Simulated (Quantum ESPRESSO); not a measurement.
## Single-point calculation of Pt (part 1 of 2)

The run: single-point calculation of Pt (Im-3m, 1 atom in the cell). Method and program: Kohn-Sham DFT of a periodic cell, PBEsol, GBRV 1.5 PBEsol, no spin polarisation (Quantum ESPRESSO 7.5).

The structure derives from a Materials Project entry. The volume is scaled by 0.94.

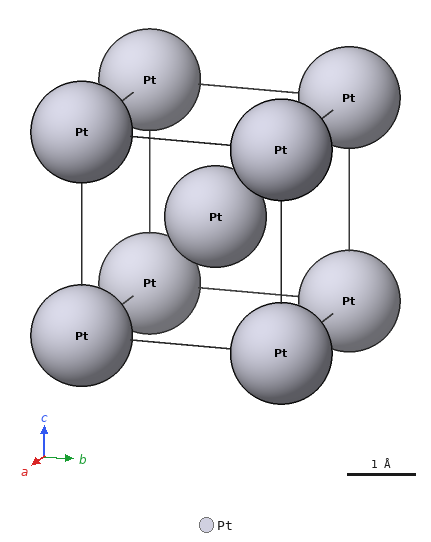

**Figure 1.** The structure as given in the input (spheres-only view of the cell 2 times as large as that of the calculation, set on its symmetry axes, seen slightly off an axis). An atom can appear more than once, as a periodic image.

### Key numbers

| quantity | value |
| --- | --- |
| outcome | converged |
| space group (tolerance 0.01 Å) | Im-3m (229) |
| electrons treated | 16 |
| free energy | −2864.6306 eV |
| Fermi energy | 22.352 eV |
| gap on the k-point mesh | none (metallic) |
| pressure | 3.51 GPa |
| largest force (length of the vector) | under 0.001 eV/Å |
| hardware | 2 threads of Arm Neoverse V2, 24 GiB of memory available, shared host |
| wall time | 4.5 s (CPU time 8.8 s) |
| peak memory | 0.12 GiB |

Notes on the run: negative rho. Spin–orbit coupling is left out, which matters for Pt.

### The input
```
&CONTROL
  calculation = 'scf'
  prefix = 'pwscf'
  outdir = './tmp'
  pseudo_dir = './pseudo'
  tprnfor = .true.
  tstress = .true.
  disk_io = 'nowf'
/
&SYSTEM
  ibrav = 0
  nat = 1
  ntyp = 1
  ecutwfc = 45
  ecutrho = 360
  nbnd = 14
  occupations = 'smearing'
  smearing = 'fd'
  degauss = 0.00367493
/
&ELECTRONS
  conv_thr = 2d-10
  electron_maxstep = 120
  mixing_beta = 0.5
/
ATOMIC_SPECIES
Pt   195.0840 pt_pbesol_v1.4.uspp.F.UPF
CELL_PARAMETERS angstrom
  -1.5518799051    1.5518799051    1.5518799051
   1.5518799051   -1.5518799051    1.5518799051
   1.5518799051    1.5518799051   -1.5518799051
ATOMIC_POSITIONS crystal
Pt     0.0000000000    0.0000000000    0.0000000000
K_POINTS automatic
12 12 12 0 0 0
```

Launched with:
```bash
OMP_NUM_THREADS=1 mpirun -n 2 pw.x -nk 2 -in pw.in > pw.out
```

### The program's output
```
This program is part of the open-source Quantum ESPRESSO suite
     for quantum simulation of materials; please cite
         "P. Giannozzi et al., J. Phys.:Condens. Matter 21 395502 (2009);
         "P. Giannozzi et al., J. Phys.:Condens. Matter 29 465901 (2017);
         "P. Giannozzi et al., J. Chem. Phys. 152 154105 (2020);
          URL
     in publications or presentations arising from this work. More details at

     Message from routine setup:
     using ibrav=0 with symmetry is DISCOURAGED, use correct ibrav instead

     K-points division:     npool     =       2
     Subspace diagonalization in iterative solution of the eigenvalue problem:
     a serial algorithm will be used

     G-vector sticks info
     --------------------
     sticks:   dense  smooth     PW     G-vecs:    dense   smooth      PW
     Sum         693     345    137                11537     4093    1055

     Using Slab Decomposition

     bravais-lattice index     =            0
     lattice parameter (alat)  =       5.0795  a.u.
     unit-cell volume          =     100.8860 (a.u.)^3
     number of atoms/cell      =            1
     number of atomic types    =            1
     number of electrons       =        16.00
     number of Kohn-Sham states=           14
     kinetic-energy cutoff     =      45.0000  Ry
     charge density cutoff     =     360.0000  Ry
     scf convergence threshold =      2.0E-10
     mixing beta               =       0.5000
     number of iterations used =            8  plain     mixing
     Exchange-correlation= SLA  PW   PSX  PSC
                           (   1   4  10   8   0   0   0)

     celldm(1)=   5.079461  celldm(2)=   0.000000  celldm(3)=   0.000000
     celldm(4)=   0.000000  celldm(5)=   0.000000  celldm(6)=   0.000000

     crystal axes: (cart. coord. in units of alat)
               a(1) = (  -0.577350   0.577350   0.577350 )
               a(2) = (   0.577350  -0.577350   0.577350 )
               a(3) = (   0.577350   0.577350  -0.577350 )

     reciprocal axes: (cart. coord. in units 2 pi/alat)
               b(1) = ( -0.000000  0.866025  0.866025 )
               b(2) = (  0.866025 -0.000000  0.866025 )
               b(3) = (  0.866025  0.866025  0.000000 )

     PseudoPot. # 1 for Pt read from file:
     pt_pbesol_v1.4.uspp.F.UPF
     Pseudo is Ultrasoft + core correction, Zval = 16.0
     Generated by new atomic code, or converted to UPF format
     Using radial grid of  985 points,  6 beta functions with:
                l(1) =   0
                l(2) =   0
                l(3) =   1
                l(4) =   1
                l(5) =   2
                l(6) =   2
     Q(r) pseudized with  8 coefficients,  rinner =    1.300   1.300   1.300
                                                       1.300   1.300

     atomic species   valence    mass     pseudopotential
     Pt               16.00   195.08400     Pt( 1.00)

     48 Sym. Ops., with inversion, found

   Cartesian axes

     site n.     atom                  positions (alat units)
         1        Pt     tau(   1) = (   0.0000000   0.0000000   0.0000000  )

     number of k points=    72  Fermi-Dirac smearing, width (Ry)=  0.0037
                       cart. coord. in units 2pi/alat
        k(    1) = (   0.0000000   0.0000000   0.0000000), wk =   0.0011574
        k(    2) = (   0.0721688   0.0721688   0.0000000), wk =   0.0138889
        k(    3) = (   0.1443376   0.1443376   0.0000000), wk =   0.0138889
        k(    4) = (   0.2165064   0.2165064   0.0000000), wk =   0.0138889
        k(    5) = (   0.2886751   0.2886751   0.0000000), wk =   0.0138889
        k(    6) = (   0.3608439   0.3608439   0.0000000), wk =   0.0138889
        k(    7) = (  -0.4330127  -0.4330127   0.0000000), wk =   0.0069444
        k(    8) = (   0.1443376   0.0721688   0.0721688), wk =   0.0277778
        k(    9) = (   0.2165064   0.1443376   0.0721688), wk =   0.0555556
        k(   10) = (   0.2886751   0.2165064   0.0721688), wk =   0.0555556
        k(   11) = (   0.3608439   0.2886751   0.0721688), wk =   0.0555556
        k(   12) = (   0.4330127   0.3608439   0.0721688), wk =   0.0555556
        k(   13) = (   0.2886751   0.1443376   0.1443376), wk =   0.0277778
        k(   14) = (   0.3608439   0.2165064   0.1443376), wk =   0.0555556
        k(   15) = (   0.4330127   0.2886751   0.1443376), wk =   0.0555556
        k(   16) = (   0.5051815   0.3608439   0.1443376), wk =   0.0277778
        k(   17) = (   0.4330127   0.2165064   0.2165064), wk =   0.0277778
        k(   18) = (   0.5051815   0.2886751   0.2165064), wk =   0.0555556
        k(   19) = (   0.5773503   0.2886751   0.2886751), wk =   0.0092593
        k(   20) = (   0.1443376   0.1443376   0.1443376), wk =   0.0092593
        k(   21) = (   0.2165064   0.2165064   0.1443376), wk =   0.0277778
        k(   22) = (   0.2886751   0.2886751   0.1443376), wk =   0.0277778
        k(   23) = (   0.3608439   0.3608439   0.1443376), wk =   0.0277778
        k(   24) = (   0.4330127   0.4330127   0.1443376), wk =   0.0138889
        k(   25) = (  -0.0000000  -0.0000000   0.1443376), wk =   0.0069444
        k(   26) = (   0.2886751   0.2165064   0.2165064), wk =   0.0277778
        k(   27) = (   0.3608439   0.2886751   0.2165064), wk =   0.0555556
        k(   28) = (   0.4330127   0.3608439   0.2165064), wk =   0.0555556
        k(   29) = (   0.0000000  -0.0721688   0.2165064), wk =   0.0277778
        k(   30) = (   0.4330127   0.2886751   0.2886751), wk =   0.0277778
        k(   31) = (   0.5051815   0.3608439   0.2886751), wk =   0.0277778
        k(   32) = (   0.0000000  -0.1443376   0.2886751), wk =   0.0277778
        k(   33) = (   0.0721688  -0.0721688   0.2886751), wk =   0.0277778
        k(   34) = (  -0.0000000  -0.2165064   0.3608439), wk =   0.0277778
        k(   35) = (   0.0721688  -0.1443376   0.3608439), wk =   0.0555556
        k(   36) = (   0.0000000  -0.2886751   0.4330127), wk =   0.0277778
        k(   37) = (   0.0721688  -0.2165064   0.4330127), wk =   0.0555556
        k(   38) = (   0.1443376  -0.1443376   0.4330127), wk =   0.0277778
        k(   39) = (  -0.8660254  -0.3608439  -0.3608439), wk =   0.0138889
        k(   40) = (  -0.7938566  -0.2886751  -0.3608439), wk =   0.0555556
        k(   41) = (  -0.7216878  -0.2165064  -0.3608439), wk =   0.0555556
        k(   42) = (  -0.7216878  -0.2886751  -0.2886751), wk =   0.0277778
        k(   43) = (  -0.6495191  -0.2165064  -0.2886751), wk =   0.0277778
        k(   44) = (   0.2886751   0.2886751   0.2886751), wk =   0.0092593
        k(   45) = (   0.3608439   0.3608439   0.2886751), wk =   0.0277778
        k(   46) = (   0.4330127   0.4330127   0.2886751), wk =   0.0138889
        k(   47) = (   0.0000000   0.0000000   0.2886751), wk =   0.0069444
        k(   48) = (   0.4330127   0.3608439   0.3608439), wk =   0.0277778
        k(   49) = (   0.0000000  -0.0721688   0.3608439), wk =   0.0277778
        k(   50) = (  -0.0000000  -0.1443376   0.4330127), wk =   0.0277778
        k(   51) = (   0.0721688  -0.0721688   0.4330127), wk =   0.0277778
        k(   52) = (   0.0000000  -0.2165064   0.5051815), wk =   0.0277778
        k(   53) = (   0.0721688  -0.1443376   0.5051815), wk =   0.0555556
        k(   54) = (  -0.8660254  -0.2886751  -0.2886751), wk =   0.0138889
        k(   55) = (  -0.7938566  -0.2165064  -0.2886751), wk =   0.0555556
        k(   56) = (  -0.7216878  -0.1443376  -0.2886751), wk =   0.0277778
        k(   57) = (  -0.7216878  -0.2165064  -0.2165064), wk =   0.0277778
        k(   58) = (   0.4330127   0.4330127   0.4330127), wk =   0.0023148
        k(   59) = (   0.0000000   0.0000000   0.4330127), wk =   0.0069444
        k(   60) = (  -0.0000000  -0.0721688   0.5051815), wk =   0.0277778
        k(   61) = (   0.0000000  -0.1443376   0.5773503), wk =   0.0277778
        k(   62) = (   0.0721688  -0.0721688   0.5773503), wk =   0.0277778
        k(   63) = (  -0.8660254  -0.2165064  -0.2165064), wk =   0.0138889
        k(   64) = (  -0.7938566  -0.1443376  -0.2165064), wk =   0.0555556
        k(   65) = (  -0.7216878  -0.1443376  -0.1443376), wk =   0.0092593
        k(   66) = (  -0.0000000  -0.0000000   0.5773503), wk =   0.0069444
        k(   67) = (   0.0000000  -0.0721688   0.6495191), wk =   0.0277778
        k(   68) = (  -0.8660254  -0.1443376  -0.1443376), wk =   0.0138889
        k(   69) = (  -0.7938566  -0.0721688  -0.1443376), wk =   0.0277778
        k(   70) = (   0.0000000   0.0000000   0.7216878), wk =   0.0069444
        k(   71) = (  -0.8660254  -0.0721688  -0.0721688), wk =   0.0138889
        k(   72) = (  -0.8660254  -0.8660254  -0.8660254), wk =   0.0011574

     Dense  grid:    11537 G-vectors     FFT dimensions: (  32,  32,  32)

     Smooth grid:     4093 G-vectors     FFT dimensions: (  24,  24,  24)

     Initial potential from superposition of free atoms

     starting charge      15.5000, renormalised to      16.0000

     negative rho (up, down):  1.866E-01 0.000E+00
     Starting wfcs are   12 randomized atomic wfcs +    2 random wfcs

     Self-consistent Calculation

     iteration #  1     ecut=    45.00 Ry     beta= 0.50
     Davidson diagonalization with overlap
     ethr =  1.00E-02,  avg # of iterations =  4.4

     negative rho (up, down):  1.730E-01 0.000E+00

     total energy              =    -210.38648593 Ry
     estimated scf accuracy    <       0.73551013 Ry

     iteration #  2     ecut=    45.00 Ry     beta= 0.50
     Davidson diagonalization with overlap
     ethr =  4.60E-03,  avg # of iterations =  2.0

     negative rho (up, down):  1.731E-01 0.000E+00

     total energy              =    -210.54550913 Ry
     estimated scf accuracy    <       0.00617743 Ry

     iteration #  3     ecut=    45.00 Ry     beta= 0.50
     Davidson diagonalization with overlap
     ethr =  3.86E-05,  avg # of iterations =  3.7

     negative rho (up, down):  1.719E-01 0.000E+00

     total energy              =    -210.54641974 Ry
     estimated scf accuracy    <       0.00074357 Ry

     iteration #  4     ecut=    45.00 Ry     beta= 0.50
     Davidson diagonalization with overlap
     ethr =  4.65E-06,  avg # of iterations =  3.6

     negative rho (up, down):  1.720E-01 0.000E+00

     total energy              =    -210.54646284 Ry
     estimated scf accuracy    <       0.00000748 Ry

     iteration #  5     ecut=    45.00 Ry     beta= 0.50
     Davidson diagonalization with overlap
     ethr =  4.68E-08,  avg # of iterations =  2.8

     negative rho (up, down):  1.720E-01 0.000E+00

     total energy              =    -210.54646577 Ry
     estimated scf accuracy    <       0.00000046 Ry

     iteration #  6     ecut=    45.00 Ry     beta= 0.50
     Davidson diagonalization with overlap
     ethr =  2.89E-09,  avg # of iterations =  1.7

     negative rho (up, down):  1.720E-01 0.000E+00

     total energy              =    -210.54646586 Ry
     estimated scf accuracy    <          3.5E-09 Ry

     iteration #  7     ecut=    45.00 Ry     beta= 0.50
     Davidson diagonalization with overlap
     ethr =  2.22E-11,  avg # of iterations =  3.3

     negative rho (up, down):  1.720E-01 0.000E+00

     total energy              =    -210.54646587 Ry
     estimated scf accuracy    <          2.2E-10 Ry

     iteration #  8     ecut=    45.00 Ry     beta= 0.50
     Davidson diagonalization with overlap
     ethr =  1.35E-12,  avg # of iterations =  1.9

     negative rho (up, down):  1.720E-01 0.000E+00

     End of self-consistent calculation

          k = 0.0000 0.0000 0.0000 (   531 PWs)   bands (ev):

   -29.8775 -29.8775 -29.8775  12.2757  18.6332  18.6332  18.6332  21.3599
    21.3599  39.4474  39.4474  39.4474  50.1987  50.1988

          k = 0.0722 0.0722 0.0000 (   533 PWs)   bands (ev):

   -29.9121 -29.8895 -29.8774  12.5748  18.5121  18.6298  18.8782  21.2053
    21.3679  39.5879  39.7249  39.8936  47.4320  48.0923

          k = 0.1443 0.1443 0.0000 (   523 PWs)   bands (ev):

   -30.0058 -29.9220 -29.8768  13.4053  18.1961  18.5934  19.5884  20.9403
    21.4019  39.5650  39.6704  41.1637  45.6149  45.6917

          k = 0.2165 0.2165 0.0000 (   525 PWs)   bands (ev):

   -30.1320 -29.9662 -29.8761  14.4876  17.7942  18.6597  20.6792  20.8850
    21.4753  37.4000  38.5490  43.0719  44.8961  45.5811

          k = 0.2887 0.2887 0.0000 (   519 PWs)   bands (ev):

   -30.2562 -30.0102 -29.8754  15.1970  17.4214  19.4551  21.0722  21.5831
    21.9730  33.9718  37.1065  41.8676  45.3185  46.5218

          k = 0.3608 0.3608 0.0000 (   521 PWs)   bands (ev):

   -30.3459 -30.0422 -29.8749  15.3148  17.1641  20.8600  21.5636  21.6865
    23.1262  30.7720  36.0343  39.5935  46.8759  47.3788

          k =-0.4330-0.4330 0.0000 (   512 PWs)   bands (ev):

   -30.3785 -30.0538 -29.8748  15.2902  17.0731  21.1685  21.7303  22.4564
    23.6156  29.1903  35.6482  38.7202  46.6388  48.1812

          k = 0.1443 0.0722 0.0722 (   521 PWs)   bands (ev):

   -29.9772 -29.9019 -29.8859  13.1443  18.3713  18.4849  19.4042  20.9635
    21.4192  39.6997  40.1549  40.4001  45.1925  47.1297

          k = 0.2165 0.1443 0.0722 (   517 PWs)   bands (ev):

   -30.0833 -29.9404 -29.8889  14.1441  18.0287  18.3767  20.3778  20.7660
    21.5188  38.8203  39.2516  41.6363  43.6368  45.7862

          k = 0.2887 0.2165 0.0722 (   520 PWs)   bands (ev):

   -30.2019 -29.9902 -29.8890  15.1344  17.6369  18.6156  20.8315  21.5807
    21.7454  35.6770  37.9029  41.6328  43.6149  47.1757

          k = 0.3608 0.2887 0.0722 (   516 PWs)   bands (ev):

   -30.3027 -30.0340 -29.8888  15.5054  17.3249  19.6783  21.0977  21.7665
    23.1588  32.2387  36.5959  39.6784  45.6221  47.6738

          k = 0.4330 0.3608 0.0722 (   513 PWs)   bands (ev):
```
